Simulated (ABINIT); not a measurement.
# BAs (F-43m) in ABINIT: convergence with boxcutmin

Aim: find how far boxcutmin must go before the results for BAs settle, at BLYP. This setting moves, with any that are tied to it; all else stays.

All numbers are computed with ABINIT 10.8.3 (patched build); they aren't measurements. Logs are shortened: lines on timing, memory, paths and dates and some standing lists are left out, and cuts for length are marked. The log counts tension as positive stress, the text compression.

## Step 1: The crystal as given

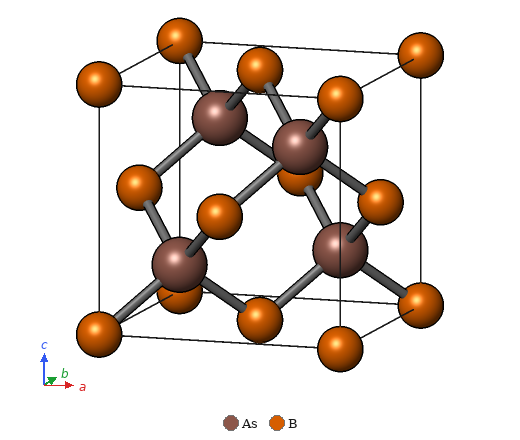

The structure, seen slightly off an axis (arsenic brown, boron orange).

## Step 2: With boxcutmin 1.3

Input file run.abi:

```
# Pseudopotentials
pp_dirpath "./"
pseudos "As.GGA_PBE-JTH.xml, B.GGA_PBE-JTH.xml"

# Structure
acell 6.3832096775 6.3832096775 6.3832096775
rprim
     0.0000000000     0.7071067812     0.7071067812
     0.7071067812     0.0000000000     0.7071067812
     0.7071067812     0.7071067812     0.0000000000
ntypat 2
znucl 33 5
natom 2
typat 1 2
xred
     0.7500000000     0.7500000000     0.7500000000
     0.0000000000     0.0000000000     0.0000000000

# Plane-wave basis
ecut 15.0
pawecutdg 30.0
pawxcdev 0

# k points
kptopt 1
ngkpt 10 10 10
nshiftk 1
shiftk 0.0 0.0 0.0

# Exchange and correlation
ixc -106131

# Bands and occupations
nband 13
occopt 6
tsmear 0.05 eV

# SCF cycle
nstep 100
tolvrs 1.0e-9
boxcutmin 1.3

# Output
iomode 3
prtwf 0
prtden 0
prteig 0
prtebands 0
enunit 1
```

Potentials or basis: JTH PAW PBE v2.0.

The run is started by

```bash
$ abinit run.abi > log 2>&1
```

run.abo:

```text
.Version 10.8.3 of ABINIT
 Symmetries : space group F-4 3 m (#216); Bravais cF (face-center cubic)
================================================================================
 Values of the parameters that define the memory need of the present run
     intxc =       0    ionmov =       0      iscf =      17    lmnmax =      18
     lnmax =       6     mgfft =      16  mpssoang =       3    mqgrid =    3001
     natom =       2  nloc_mem =       2    nspden =       1   nspinor =       1
    nsppol =       1      nsym =      24    n1xccc =       1    ntypat =       2
    occopt =       6   xclevel =       2
       mpw =         532          nfft =        4096          nkpt =          47
 PAW method is used; the additional fine FFT grid is defined by:
   mgfftf=        24    nfftf =     13824
================================================================================
================================================================================

--------------------------------------------------------------------------------
------------- Echo of variables that govern the present computation ------------
--------------------------------------------------------------------------------
 -outvars: echo values of preprocessed input variables --------
            acell      6.3832096775E+00  6.3832096775E+00  6.3832096775E+00 Bohr
              amu      7.49215900E+01  1.08110000E+01
        boxcutmin      1.30000000E+00
        bxctmindg      1.30000000E+00
             ecut      1.50000000E+01 Hartree
           enunit           1
              ixc     -106131
         kptrlatt       10    0    0      0   10    0      0    0   10
          kptrlen      6.38320968E+01
            natom           2
            nband          13
            ngfft          16      16      16
          ngfftdg          24      24      24
             nkpt          47
            nstep         100
             nsym          24
           ntypat           2
           occopt           6
        pawecutdg      3.00000000E+01 Hartree
         pawxcdev           0
           prtden           0
        prtebands           0
           prteig           0
            prtwf           0
            rprim      0.0000000000E+00  7.0710678120E-01  7.0710678120E-01
                       7.0710678120E-01  0.0000000000E+00  7.0710678120E-01
                       7.0710678120E-01  7.0710678120E-01  0.0000000000E+00
          spgroup         216
           tolvrs      1.00000000E-09
           tsmear      1.83746611E-03 Hartree
            typat      1  2
           useylm           1
           xangst      3.5827499977E+00  3.5827499977E+00  3.5827499977E+00
                       0.0000000000E+00  0.0000000000E+00  0.0000000000E+00
            xcart      6.7704162732E+00  6.7704162732E+00  6.7704162732E+00
                       0.0000000000E+00  0.0000000000E+00  0.0000000000E+00
             xred      7.5000000000E-01  7.5000000000E-01  7.5000000000E-01
                       0.0000000000E+00  0.0000000000E+00  0.0000000000E+00
            znucl       33.00000    5.00000

================================================================================

 chkinp: Checking input parameters for consistency.

================================================================================
== DATASET  1 ==================================================================

--- !DatasetInfo
iteration_state: {dtset: 1, }
dimensions: {natom: 2, nkpt: 47, mband: 13, nsppol: 1, nspinor: 1, nspden: 1, mpw: 532, }
cutoff_energies: {ecut:  15.0, pawecutdg:  30.0, }
electrons: {nelect:   1.80000000E+01, charge:   0.00000000E+00, occopt:   6.00000000E+00, tsmear:   1.83746611E-03, }
meta: {optdriver: 0, ionmov: 0, optcell: 0, iscf: 17, paral_kgb: 0, }
...

 Real(R)+Recip(G) space primitive vectors, cartesian coordinates (Bohr,Bohr^-1):
[... 81 lines left out ...]
lattice_volume:   1.8390873E+02
convergence: {deltae:  9.152E-11, res2:  6.359E-10, residm:  7.517E-10, diffor: null, }
etotal    :  -1.16665437E+02
entropy   :   0.00000000E+00
fermie    :   3.23587081E-01
cartesian_stress_tensor: # hartree/bohr^3
- [ -2.54817053E-04,   0.00000000E+00,   0.00000000E+00, ]
- [  0.00000000E+00,  -2.54817053E-04,   0.00000000E+00, ]
- [  0.00000000E+00,   0.00000000E+00,  -2.54817053E-04, ]
pressure_GPa:   7.4970E+00
xred      :
- [  7.5000E-01,   7.5000E-01,   7.5000E-01, As]
- [  0.0000E+00,   0.0000E+00,   0.0000E+00,  B]
cartesian_forces: # hartree/bohr
- [ -1.22175739E-25,  -1.22175739E-25,   3.66527217E-25, ]
- [  1.22175739E-25,   1.22175739E-25,  -3.66527217E-25, ]
force_length_stats: {min:   4.05211085E-25, max:   4.05211085E-25, mean:   4.05211085E-25, }
...

 Integrated electronic density in atomic spheres:
 ------------------------------------------------
 Atom  Sphere_radius  Integrated_density
    1        2.10392         12.81551439
    2        1.70617          1.76623446

================================================================================

 ----iterations are completed or convergence reached----

 Mean square residual over all n,k,spin=   95.043E-13; max=  75.173E-11
 reduced coordinates (array xred) for    2 atoms
       0.750000000000      0.750000000000      0.750000000000
       0.000000000000      0.000000000000      0.000000000000
 rms dE/dt=  1.5597E-24; max dE/dt=  2.2058E-24; dE/dt below (all hartree)
    1       0.000000000000      0.000000000000      0.000000000000
    2       0.000000000000      0.000000000000     -0.000000000000

 cartesian coordinates (angstrom) at end:
    1      3.58274999765917     3.58274999765917     3.58274999765917
    2      0.00000000000000     0.00000000000000     0.00000000000000

 cartesian forces (hartree/bohr) at end:
    1     -0.00000000000000    -0.00000000000000     0.00000000000000
    2      0.00000000000000     0.00000000000000    -0.00000000000000
 frms,max,avg= 2.3394873E-25 3.6652722E-25   0.000E+00  0.000E+00  0.000E+00 h/b

 cartesian forces (eV/Angstrom) at end:
    1     -0.00000000000000    -0.00000000000000     0.00000000000000
    2      0.00000000000000     0.00000000000000    -0.00000000000000
 frms,max,avg= 1.2030127E-23 1.8847587E-23   0.000E+00  0.000E+00  0.000E+00 e/A
 length scales=  6.383209677500  6.383209677500  6.383209677500 bohr
              =  3.377849091457  3.377849091457  3.377849091457 angstroms
 Fermi (or HOMO) energy (eV) =   8.80525   Average Vxc (eV)=  -9.77690
 Eigenvalues (   eV  ) for nkpt=  47  k points:
 kpt#   1, nband= 13, wtk=  0.00100, kpt=  0.0000  0.0000  0.0000 (reduced coord)
 -28.32212  -28.32212  -28.32212  -28.30148  -28.30148   -7.87859    7.43318    7.43319
   7.43319   10.80639   10.80640   10.80640   12.06281
 prteigrs : prtvol=0 or 1, do not print more k-points.

--- !EnergyTerms
iteration_state     : {dtset: 1, }
comment             : Components of total free energy in Hartree
kinetic             :  5.76252096084465E+00
hartree             :  3.34026776039426E+01
xc                  : -3.21200593078814E+00
Ewald energy        : -6.34210613745209E+01
psp_core            :  2.70429404895357E+00
local_psp           : -9.03293266459718E+01
PAW spherical_terms : -1.57253347714494E+00
internal            : -1.16665434814685E+02
'-kT*entropy'       :  6.39207311204164E-07
total_energy        : -1.16665434175478E+02
total_energy_eV     : -3.17462819090400E+03
...

--- !EnergyTermsDC
iteration_state     : {dtset: 1, }
comment             : '"Double-counting" decomposition of free energy'
band_energy         : -1.01291514196685E+01
Ewald energy        : -6.34210613745209E+01
psp_core            :  2.70429404895357E+00
xc_dc               : -3.25059743418411E+01
PAW spherical_terms : -1.33135441992464E+01
internal            : -1.16665437286323E+02
'-kT*entropy'       :  6.39207311204164E-07
total_energy_dc     : -1.16665436647116E+02
total_energy_dc_eV  : -3.17462825816070E+03
...

--- !EnergyTermsWithPAWCore
iteration_state     : {dtset: 1, }
comment             : 'Components of total free energy, including PAW core contributions'
Total energy        : -2.28622819668281E+03
Total energy DC     : -2.28622819915445E+03
Total energy (eV)   : -6.22114385063886E+04
Total energy DC (eV): -6.22114385736454E+04
...

 Cartesian components of stress tensor (hartree/bohr^3)
  sigma(1 1)= -2.54817053E-04  sigma(3 2)=  0.00000000E+00
  sigma(2 2)= -2.54817053E-04  sigma(3 1)=  0.00000000E+00
  sigma(3 3)= -2.54817053E-04  sigma(2 1)=  0.00000000E+00

-Cartesian components of stress tensor (GPa)         [Pressure=  7.4970E+00 GPa]
- sigma(1 1)= -7.49697654E+00  sigma(3 2)=  0.00000000E+00
- sigma(2 2)= -7.49697654E+00  sigma(3 1)=  0.00000000E+00
- sigma(3 3)= -7.49697654E+00  sigma(2 1)=  0.00000000E+00

== END DATASET(S) ==============================================================
================================================================================

 -outvars: echo values of variables after computation  --------
            acell      6.3832096775E+00  6.3832096775E+00  6.3832096775E+00 Bohr
           etotal     -1.1666543665E+02
            fcart     -1.2217573915E-25 -1.2217573915E-25  3.6652721746E-25
                       1.2217573915E-25  1.2217573915E-25 -3.6652721746E-25
            rprim      0.0000000000E+00  7.0710678120E-01  7.0710678120E-01
                       7.0710678120E-01  0.0000000000E+00  7.0710678120E-01
                       7.0710678120E-01  7.0710678120E-01  0.0000000000E+00
           strten     -2.5481705337E-04 -2.5481705337E-04 -2.5481705337E-04
                       0.0000000000E+00  0.0000000000E+00  0.0000000000E+00
           xangst      3.5827499977E+00  3.5827499977E+00  3.5827499977E+00
                       0.0000000000E+00  0.0000000000E+00  0.0000000000E+00
             xred      7.5000000000E-01  7.5000000000E-01  7.5000000000E-01
                       0.0000000000E+00  0.0000000000E+00  0.0000000000E+00
 Calculation completed.
```

It took 7.6 s on 1 thread of Arm Neoverse V2, shared host; peak memory 0.08 GiB.

Results:

```
Free energy                                           : -3174.6283 eV
Pressure                                              : 7.5 GPa
Band gap on the k mesh                                : 1.41 eV, indirect (least direct gap 3.37 eV)
Valence electrons inside the program's atomic spheres : As 12.82; B 1.77
```

## Step 3: With boxcutmin 1.5

run.abi: that of step 2 with these lines changed.

```diff
@@ -40,3 +40,3 @@
 tolvrs 1.0e-9
-boxcutmin 1.3
+boxcutmin 1.5
```

Potentials or basis: JTH PAW PBE v2.0.

The run is started by

```bash
$ abinit run.abi > log 2>&1
```

Wall time 8.3 s (1 thread of Arm Neoverse V2, shared host); peak memory 0.08 GiB.

It converged, with:

```
Free energy                                           : -3174.6283 eV
Pressure                                              : 7.5 GPa
Band gap on the k mesh                                : 1.41 eV, indirect (least direct gap 3.37 eV)
Valence electrons inside the program's atomic spheres : As 12.82; B 1.77
```

## Step 4: With boxcutmin 1.7

run.abi: that of step 3 with these lines changed.

```diff
@@ -40,3 +40,3 @@
 tolvrs 1.0e-9
-boxcutmin 1.5
+boxcutmin 1.7
```

The run is started by

```bash
$ abinit run.abi > log 2>&1
```

Wall time 9.6 s (1 thread of Arm Neoverse V2, shared host); peak memory 0.09 GiB.

The run converged. Its results:

```yaml
Free_energy: -3174.6302 eV
Pressure: 7.6 GPa
Band_gap_on_the_k_mesh: 1.41 eV, indirect (least direct gap 3.37 eV)
Valence_electrons_inside_the_program's_atomic_spheres: As 12.85; B 1.78
```

## Step 5: With boxcutmin 1.85

run.abi: that of step 4 with these lines changed.

```diff
@@ -40,3 +40,3 @@
 tolvrs 1.0e-9
-boxcutmin 1.7
+boxcutmin 1.85
```

The run is started by

```bash
$ abinit run.abi > log 2>&1
```

It took 12 s on 1 thread of Arm Neoverse V2, shared host; peak memory 0.09 GiB.

The run converged. Its results:

```
Free energy                                           : -3174.6302 eV
Pressure                                              : 7.6 GPa
Band gap on the k mesh                                : 1.41 eV, indirect (least direct gap 3.37 eV)
Valence electrons inside the program's atomic spheres : As 12.85; B 1.78
```

## Step 6: With boxcutmin 2

run.abi: that of step 5 with these lines changed.

```diff
@@ -40,3 +40,3 @@
 tolvrs 1.0e-9
-boxcutmin 1.85
+boxcutmin 2.0
```

Potentials or basis: JTH PAW PBE v2.0.

The run is started by

```bash
$ abinit run.abi > log 2>&1
```

It took 12 s on 1 thread of Arm Neoverse V2, shared host; peak memory 0.09 GiB.

Results (log left out):

- Free energy: -3174.6299 eV
- Pressure: 7.6 GPa
- Band gap on the k mesh: 1.41 eV, indirect (least direct gap 3.37 eV)
- Valence electrons inside the program's atomic spheres: As 12.84; B 1.81

## Step 7: With boxcutmin 2.3

run.abi: that of step 6 with these lines changed.

```diff
@@ -40,3 +40,3 @@
 tolvrs 1.0e-9
-boxcutmin 2.0
+boxcutmin 2.3
```

The run is started by

```bash
$ abinit run.abi > log 2>&1
```

It took 14 s on 1 thread of Arm Neoverse V2, shared host; peak memory 0.1 GiB.

The run converged. Its results:

- Free energy: -3174.6298 eV
- Pressure: 7.5 GPa
- Band gap on the k mesh: 1.41 eV, indirect (least direct gap 3.37 eV)
- Valence electrons inside the program's atomic spheres: As 12.84; B 1.76

## Step 8: With boxcutmin 2.7

run.abi: that of step 7 with these lines changed.

```diff
@@ -40,3 +40,3 @@
 tolvrs 1.0e-9
-boxcutmin 2.3
+boxcutmin 2.7
```

The run is started by

```bash
$ abinit run.abi > log 2>&1
```

Wall time 18 s (1 thread of Arm Neoverse V2, shared host); peak memory 0.11 GiB.

The run converged. Its results:

- Free energy: -3174.6298 eV
- Pressure: 7.6 GPa
- Band gap on the k mesh: 1.41 eV, indirect (least direct gap 3.37 eV)
- Valence electrons inside the program's atomic spheres: As 12.85; B 1.76

## Step 9: Result

| boxcutmin | energy less the tightest run (meV/atom) | pressure (GPa) | SCF cycles | CPU time (s) | peak memory (GiB) |
| --- | --- | --- | --- | --- | --- |
| 1.3 | 0.76 | 7.50 | 11 | 7.6 | 0.08 |
| 1.5 | 0.75 | 7.50 | 11 | 8.3 | 0.08 |
| 1.7 | -0.20 | 7.56 | 12 | 9.5 | 0.09 |
| 1.85 | -0.20 | 7.56 | 12 | 12 | 0.09 |
| 2 | -0.07 | 7.57 | 12 | 12 | 0.09 |
| 2.3 | -0.01 | 7.55 | 12 | 14 | 0.1 |
| 2.7 | 0.00 | 7.57 | 12 | 18 | 0.11 |

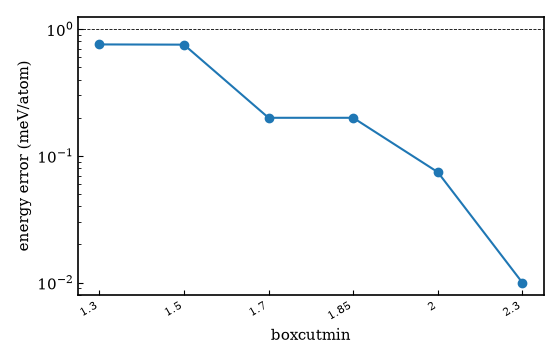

Size of the energy error against the tightest run, which is left out; errors under 0.01 meV/atom are drawn at 0.01, and the dashed line marks 1 meV/atom.

Against the tightest run, the energy stays within 1 meV/atom from 1.3 on; the pressure stays within 0.1 GPa from 1.3 on. The tightest run that finished is the yardstick and may itself not be fully converged.

Caveats: the PAW data sets were made with another functional, which shifts forces and pressure a little.
